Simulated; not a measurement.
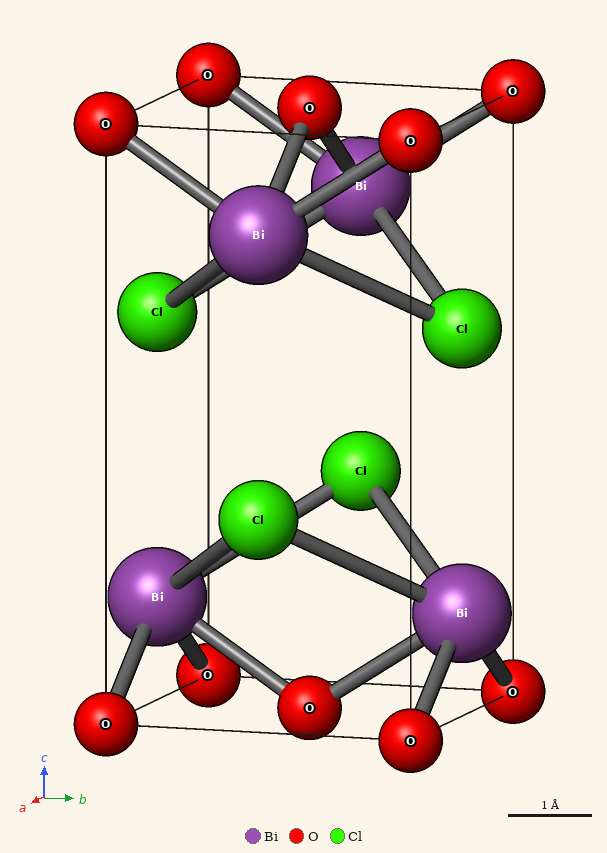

Drawn in the ball-and-stick manner and seen slightly off an axis. Atoms at the boundary of the conventional unit cell (the box) are drawn once for each face, edge or corner they touch. Cell: a = 3.89 Å, b = 3.89 Å, c = 7.36 Å, α = 90.00°, β = 90.00°, γ = 90.00°.

Where the cell comes from: a structure as deposited in the Crystallography Open Database, scaled to 100.4 % of the listed volume. No relaxation was applied. A calculation with the program used it as input.

### In words:

Its composition is BiClO. It belongs to space group P4/nmm (No. 129) and has a primitive tetragonal lattice. Type of structure: PbFCl type. Atoms per cell: 6 (2 Bi, 2 Cl, 2 O). Bi is surrounded by four O and four Cl (about 2.3 Å to O, 3.1 Å to Cl). The O atoms are each bonded to four Bi in a tetrahedral arrangement at about 2.3 Å. Cl is linked to four Bi at about 3.1 Å. The contacts within bonding distance build BiClO layers parallel to (001).

Computed with an electronic-structure code, DFT, PAW plane waves, PBE. Settings: a kinetic-energy cutoff of 420 eV, 7×7×4 k-mesh, Fermi-Dirac smearing of 0.01 eV, no spin polarisation.

### Classify it as metallic or gapped, with the value.

A semiconductor at this level, with a gap of 2.65 eV on the k-mesh.

### State the Bader charges by element.

Bi +1.85 e; Cl -0.67 e; O -1.18 e.

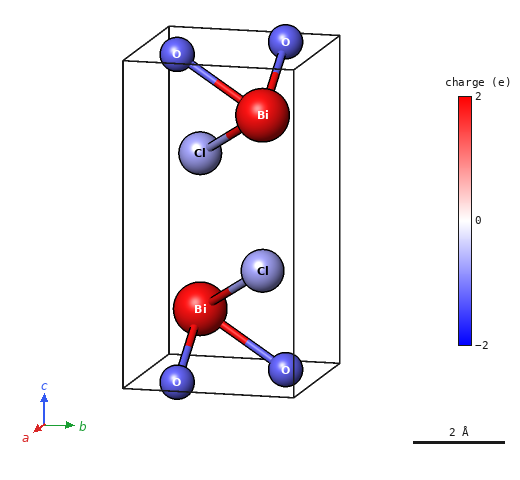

The atoms coloured by those charges. The run's cell of 6 atoms is drawn, so axes and origin can differ from the first picture.

### Do the forces and the stress vanish for this geometry?

No. The largest force is 0.23 eV/Å, on Bi. The pressure is 3.5 GPa, so the cell would expand.

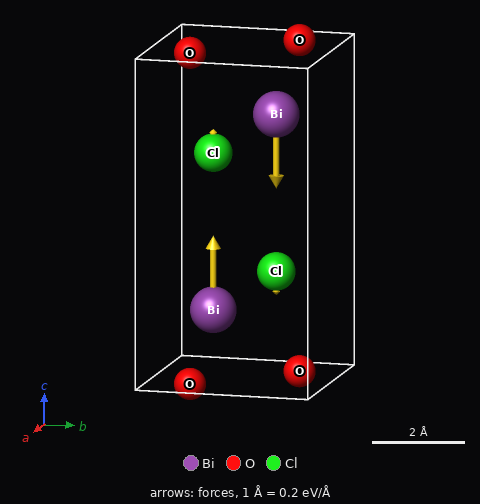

The forces as arrows. The run's cell of 6 atoms is drawn, so axes and origin can differ from the first picture.

Run time: the run behind this (6 atoms in its input) needed 43 s of wall time on one thread (processor not recorded). The program was a development build.
